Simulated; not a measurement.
## Mending a single-point calculation on Al

System: Al (I4/mmm, 1 atom in the cell).
Method of run 1: DFT, PBE, dispersion d3bj, plane waves, PAW, PAW set soft_1.

The structure derives from an entry of the Crystallography Open Database. Text and figures count atoms from 1; the logs count them from 0 in places.

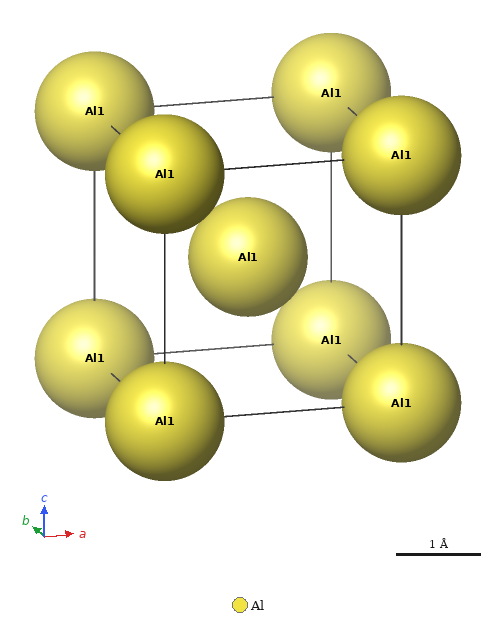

Figure 1. The input geometry (spheres-only view of the cell 2 times as large as that of the calculation, set on its symmetry axes, seen slightly off an axis; atoms are numbered from 1 in the order of the input).

## Input, run 1
```yaml
crystal:
  lattice:
    - [0.0, 2.0823161467, 1.5290447465]
    - [2.0823161467, 0.0, 1.5290447465]
    - [2.0823161467, 2.0823161467, 0.0]
  atoms:
    - { symbol: Al, position: [0.0, 0.0, 0.0] }
basis:
  ecutwfc: 420
kpoints:
  mp_grid: { grid: [22, 22, 22] }
hamiltonian:
  xc: pbe
  pseudopotentials: { kind: paw, paw: { folder: soft_1 } }
  dispersion: d3bj
scf:
  occupations: { method: gaussian, width: 0.15 }
  max_iter: 100
output:
  forces: true
  eigenvalues: true
  stress: true
magnetization:
  spin_polarized: "yes please"
```

Launched with:
```bash
dft run input.yaml --threads 1 --pin off --max-ram 2048MiB --backend cpu --events-out ev --progress --plain --runs-dir out
```

Hardware: 1 thread of Arm Neoverse N1, 98 GiB of memory available, shared host.

## Output (run 1)
```
Error: YAML parse error: error: line 24 column 19: invalid boolean (strict mode expects true/false)
  --> <input>:24:19
   |
22 |   stress: true
23 | magnetization:
24 |   spin_polarized: "yes please"
   |                   ^ invalid boolean (strict mode expects true/false)
```

What went wrong, and how is the input to be mended?

Answer. The input was spoiled on purpose: a value of the wrong type (`magnetization.spin_polarized`). The program refused the input: “YAML parse error: error: line 24 column 19: invalid boolean (strict mode expects true/false) --> <input>:24:19 | 22 | stress: true 23 | magnetization: 24 | spin_polarized: "yes please" | ^ invalid boolean (strict mode expects true/false)”

A run of the same system that converges differs from this input as follows (lines with − go, lines with + come):
```diff
-  max_iter: 100
-magnetization:
-  spin_polarized: "yes please"
```

## Output, shortened to warnings, some set-up lines, iterations and results (run 2)
```
Basis set: ecut = 420 eV, 257 PW (Γ), exchange–correlation on 36×36×40 points (8 copies of the dense FFT grid, shifted against one another)
Symmetry: 16 space group operations
k-points: 834 of 10648
Initial density: superposition of atomic densities (chi_scale 0.1, normalization cell)
[...]
SCF iter   1: F=—  HF=-537.634055 eV  |F-HF|=—  |Δ(HF+E_count)|=         —  Δρ=2.71e-2  dr2=9.72e-2  ethr=3.10e-3  ⟨swp⟩=4.3  Hψ=43224  notcnv=0
SCF iter   2: F=—  HF=-537.593530 eV  |F-HF|=—  |Δ(HF+E_count)|=   4.05e-2  Δρ=1.33e-2  dr2=2.32e-2  ethr=3.10e-3  ⟨swp⟩=2.0  Hψ=13809  notcnv=0  defer=335
SCF iter   3: F=—  HF=-537.572731 eV  |F-HF|=—  |Δ(HF+E_count)|=   2.08e-2  Δρ=3.51e-4  dr2=1.34e-5  ethr=7.74e-4  ⟨swp⟩=1.0  Hψ=4678  notcnv=0  defer=368
SCF iter   4: F=—  HF=-537.572723 eV  |F-HF|=—  |Δ(HF+E_count)|=   7.71e-6  Δρ=3.87e-5  dr2=9.43e-8  ethr=3.33e-9  ⟨swp⟩=5.1  Hψ=30397  notcnv=0
SCF iter   5: F=-537.572723 eV  HF=-537.572723 eV  |F-HF|=2.62e-10  |Δ(HF+E_count)|=   2.21e-8  Δρ=3.34e-6  dr2=7.06e-10  ethr=3.14e-9  ⟨swp⟩=1.9  Hψ=14311  notcnv=0
SCF 1 converged in 5 iterations: F = -537.572723 eV  dr2 = 7.06e-10
SCF converged after 5 iterations
Free energy (F): -537.572723 eV
Harris-Foulkes:  -537.572723 eV  (|F-HF|=2.62e-10)
Internal energy: -537.568631 eV  (E = F + TS)
E sigma→0 (E₀):  -537.570677 eV
Entropy (-TS):   -0.004092 eV (-4.092 meV/atom)
Fermi energy:    10.439600 eV
--- Per-component energies (eV) ---
  E_band       = 16.116540
  E_kinetic    = 26.045647
  E_local      = 14.005471  (includes V_loc(G=0)·N_el)
  E_nonlocal   = 10.806216
  E_hartree    = 0.140098
  E_xc         = -39.236780
  E_vxc        = -31.167432  (∫ρ·V_xc dr)
  E_paw        = -469.831929  (= ΣΔE_a)
  E_vpaw       = -3.853556  (= ΣTr[D̂ρ^β])
  E_aug_tail   = -0.000003  (compensation charges beyond the density's cutoff)
  E_ewald      = -79.075254
  E_disp       = -0.422097  (pairwise vdW)
  E_smearing   = -0.004092  (= −TS)
  E_closure    = 0.000000  (closes the sum)
  Σ components = -537.572723   (vs F -537.572723, Δ=0.00e0)
--- Forces (eV/Å), atoms counted from 1 ---
  atom   1  Al    -0.00000000     0.00000000    -0.00000000
  max |Σ_I F_I| component: 4.93e-32 eV/Å
--- Stress (GPa, compression-positive) ---
       22.647740      -0.000000       0.000000
       -0.000000      22.647740       0.000000
        0.000000       0.000000      24.107076
  P = ⅓ Tr σ = 23.1342 GPa (231.342 kbar)
```

## The two runs side by side

```csv
quantity,run 1,run 2
outcome,refused,converged
free energy per atom (eV),–,−537.5727
gap on the mesh (eV),–,0.00
pressure (GPa),–,23.13
volume per atom (Å³),–,13.26
largest force (eV/Å),–,0.000
SCF iterations,–,5
irreducible k-points,–,834
plane waves at Γ,–,257
```

Notes on run 2: The cell is under a pressure of 23 GPa at this level, so it is not at its volume of zero pressure.
